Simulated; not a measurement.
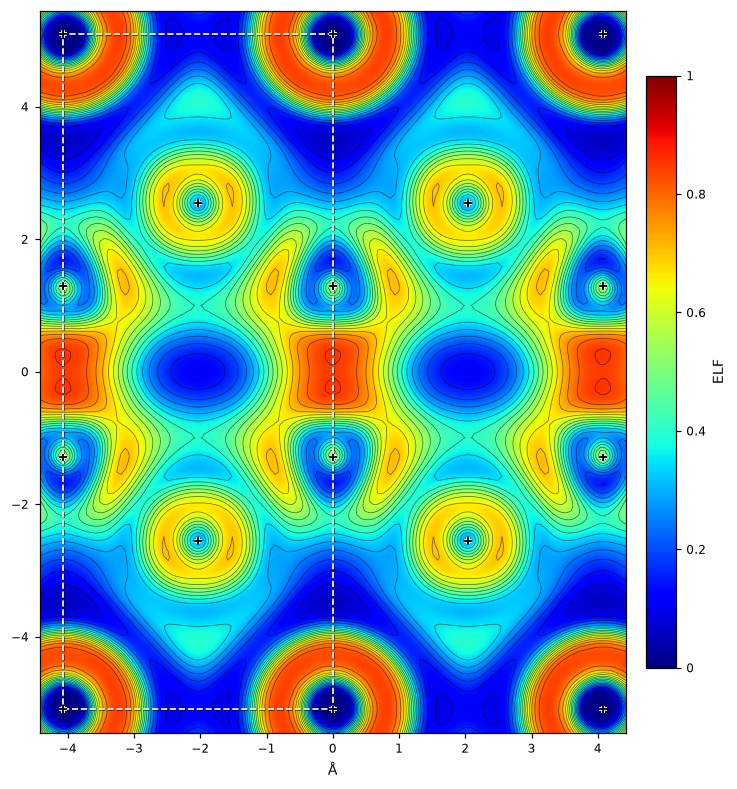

The ELF on a plane through atoms (crosses mark nuclei in the plane).

Method: DFT LDA, scalar-relativistic, plane waves, PAW.

Candidates:
A. LaSi$_{2}$Ir$_{2}$, a = 4.08 Å, b = 4.08 Å, c = 10.20 Å, α = 90.00°, β = 90.00°, γ = 90.00°. Space group I4/mmm; computed without spin polarisation.
B. Al$_{2}$Cu, a = 5.67 Å, b = 5.67 Å, c = 5.67 Å, α = 90.00°, β = 90.00°, γ = 90.00°. Space group Fm-3m; a structure from a database of computed crystals, not necessarily the ambient phase; computed without spin polarisation.
C. I, a = 2.98 Å, b = 2.98 Å, c = 4.97 Å, α = 90.00°, β = 90.00°, γ = 90.00°. Space group I4/mmm; computed pressure about 32 GPa in this cell; computed without spin polarisation.

**Which candidate gave the map?**

Candidate A: LaSi$_{2}$Ir$_{2}$ on the (010) plane of the conventional cell, which holds La, Si and Ir. Si–Ir (2.39 Å): the ELF peaks at about 0.65 in the valence shell of Si, 0.9 Å from its nucleus, and is about 0.45 at the midpoint. La–Ir (3.26 Å): the ELF is about 0.20 at the midpoint; no localised pair shows between them.

Run times: 3 timed runs behind this (LDA cell relaxation) needed 31 s to 1.8 min of wall time each, on 1 to 2 threads of Intel Xeon 6975P-C (Granite Rapids) or Intel Xeon Platinum 8488C (Sapphire Rapids). The hosts were shared, and the program was a development build.
